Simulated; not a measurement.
Crystal: ZrSe2, a calculation's input that goes back to an entry of the Crystallography Open Database (an earlier step may have relaxed or displaced it).

```
CELL_PARAMETERS angstrom
3.79800 0.00000 0.00000
-1.89900 3.28916 0.00000
0.00000 0.00000 6.19200
ATOMIC_POSITIONS crystal
Zr 0.00000 0.00000 0.00000
Se 0.33333 0.66667 0.25000
Se 0.66667 0.33333 0.75000
```

What does its first Brillouin zone look like, and which path through it is standard?

It has a primitive hexagonal lattice (hP; extended symbol hP2). The zone is a hexagonal prism in its combinatorial type: 8 faces (6 with 4 edges, 2 with 6 edges), 18 edges, 12 vertices. Path: Γ–M–K–Γ–A–L–H–A | L–M | H–K.

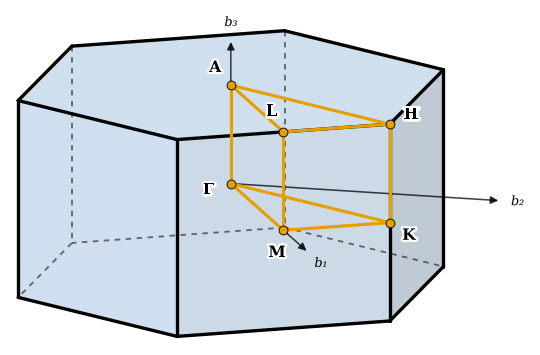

Labels and path follow the convention of Hinuma et al. (2017), as computed by seekpath; the arrows show the directions of the reciprocal primitive vectors b₁, b₂, b₃, in which coordinates are given; lengths include the factor 2π.

```csv
point,k₁,k₂,k₃,length of k (1/Å)
Γ,0,0,0,0.000
A,0,0,1/2,0.507
K,1/3,1/3,0,1.103
H,1/3,1/3,1/2,1.214
M,1/2,0,0,0.955
L,1/2,0,1/2,1.082
```

Run time: the PBEsol single point behind this (18 atoms in its input) took 6.3 s of wall time on 4 threads (processor not recorded). The command was `dft run input.yaml --threads 4 --pin off --max-ram 5120MiB --backend cpu --events-out ev --progress --plain --runs-dir out`. The program was a development build.
